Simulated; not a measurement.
PtSe₂ (space group P-3m1, No. 164). Coordinates: coordinates from a relaxation with DFT PBEsol, scalar-relativistic, plane waves, PAW.

```cif
data_structure
_symmetry_space_group_name_H-M 'P 1'
_symmetry_Int_Tables_number 1
_cell_length_a 3.7608
_cell_length_b 3.7608
_cell_length_c 4.8587
_cell_angle_alpha 90.000
_cell_angle_beta 90.000
_cell_angle_gamma 120.000
_cell_volume 59.51
loop_
_atom_site_label
_atom_site_type_symbol
_atom_site_fract_x
_atom_site_fract_y
_atom_site_fract_z
_atom_site_occupancy
Pt1 Pt 0.00000 0.00000 0.00000 1
Se1 Se 0.33333 0.66667 0.26117 1
Se2 Se 0.66667 0.33333 0.73883 1
```

Describe the stacking along c, naming the columns A, B, C as they first turn up.

Pt(A) – Se(B) – Se(C) (three layers in 4.86 Å).

Se layers alone: BC, the hexagonal type.

Pt: one octahedral site in each hexagonal cell. One of the two gaps between Se layers is empty, 2.32 Å wide.

Polytype symbol 1T, the symbol of a layered MX2 polytype (number of slabs in the repeat and lattice).

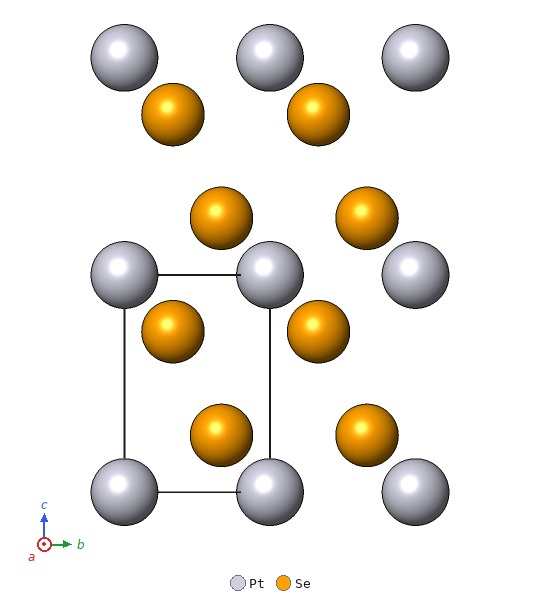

Projection along an edge of the hexagonal mesh, stacking direction c upwards. Every atom sits on one of the three columns of the mesh; call them A, B, C in the order in which they first turn up. The sequence starts with the first layer at or above the cell's origin.

The PBEsol elastic-constant run behind this (3 atoms in its input) needed 10 min on one thread of Arm Neoverse V2, with a peak memory of 0.75 GiB. Launch command: `dft run input.yaml --threads 1 --pin off --max-ram 4096MiB --backend cpu --events-out ev --progress --plain --runs-dir out`. The host was shared with other jobs. The program was a development build.
